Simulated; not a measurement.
The calculation's input:

```
crystal:
  lattice:
    - [3.8706527165, 2.2347223878, 4.6652769413]
    - [-3.8706527165, 2.2347223878, 4.6652769413]
    - [0.0, -4.4694447756, 4.6652769413]
  atoms:
    - { symbol: Ti, position: [0.68553227, 0.94186605, 0.12417556] }
    - { symbol: Ti, position: [0.72344689, 0.72344689, 0.72344689] }
    - { symbol: Ti, position: [0.12417556, 0.68553227, 0.94186605] }
    - { symbol: Ti, position: [0.05813395, 0.87582444, 0.31446773] }
    - { symbol: Ti, position: [0.94186605, 0.12417556, 0.68553227] }
    - { symbol: Ti, position: [0.87582444, 0.31446773, 0.05813395] }
    - { symbol: Ti, position: [0.27655311, 0.27655311, 0.27655311] }
    - { symbol: Ti, position: [0.31446773, 0.05813395, 0.87582444] }
    - { symbol: O, position: [0.0, 0.0, 0.0] }
    - { symbol: O, position: [0.74266755, 0.82833233, 0.42024585] }
    - { symbol: O, position: [0.35696936, 0.96047417, 0.20188282] }
    - { symbol: O, position: [0.42024585, 0.74266755, 0.82833233] }
    - { symbol: O, position: [0.03952583, 0.79811718, 0.64303064] }
    - { symbol: O, position: [0.79811718, 0.64303064, 0.03952583] }
    - { symbol: O, position: [0.82833233, 0.42024585, 0.74266755] }
    - { symbol: O, position: [0.17166767, 0.57975415, 0.25733245] }
    - { symbol: O, position: [0.20188282, 0.35696936, 0.96047417] }
    - { symbol: O, position: [0.96047417, 0.20188282, 0.35696936] }
    - { symbol: O, position: [0.57975415, 0.25733245, 0.17166767] }
    - { symbol: O, position: [0.64303064, 0.03952583, 0.79811718] }
    - { symbol: O, position: [0.25733245, 0.17166767, 0.57975415] }
basis:
  ecutwfc: 500
kpoints:
  mp_grid: { grid: [6, 6, 6] }
hamiltonian:
  xc: r2scan
scf:
  occupations: { method: gaussian, width: 0.02 }
output:
  forces: true
  stress: true
  eigenvalues: true
  write_density: true
  write_potential: true
  elf: true
  volumetric_format: npy
relax:
  adjacent_minimum: "off"
  f_tol: 0.005
  max_steps: 80
  cell: { stress_tol: 0.05 }
```

Launched as:

```sh
dft run input.yaml --threads 4 --pin off --max-ram 10240MiB --backend cpu --events-out ev --progress --plain --runs-dir out
```

Below, planes, directions and counts refer to the conventional cell (a = 7.73 Å, b = 7.73 Å, c = 13.97 Å, α = 90.00°, β = 90.00°, γ = 120.00°).

The fields are those of the run's last geometry, not of the input's.

Space group R-3; a cell that goes back to a database of computed crystals (as listed there, or changed since), not necessarily the ambient phase; computed without spin polarisation.

Method: DFT r2SCAN, scalar-relativistic, plane waves, PAW.

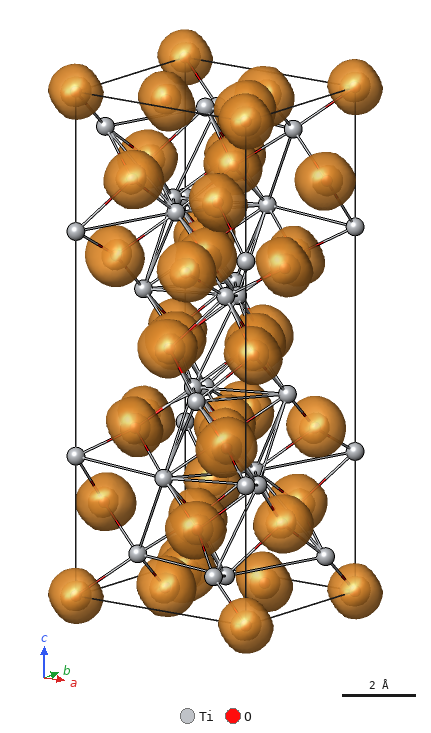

Ti8O13. Isosurface of the electron localisation function at 0.75 (orange), seen slightly off an axis. Core shells and regions of very low density are left out. Sticks mark near contacts.

What do the ELF domains correspond to?

At this value the surface marks out 39 regions wrapped around O (the valence shell of each), counted in one cell of 63 atoms. Any copies at cell faces, edges or corners count once. Profiles from the grid: Ti–O (1.86 Å): the ELF peaks at about 0.80 in the valence shell of O, 0.6 Å from its nucleus, and is about 0.25 at the midpoint: no shared electron pair shows on this line. Ti–Ti (2.87 Å): the ELF is about 0.15 at the midpoint: no localised pair shows between them.

The r2SCAN cell relaxation behind this (21 atoms in its input) took 5.3 min on 4 threads of virtual AMD Turin (Zen 5), with a peak memory of 2.1 GiB. The host was shared, so the time is rough. The program was a development build.
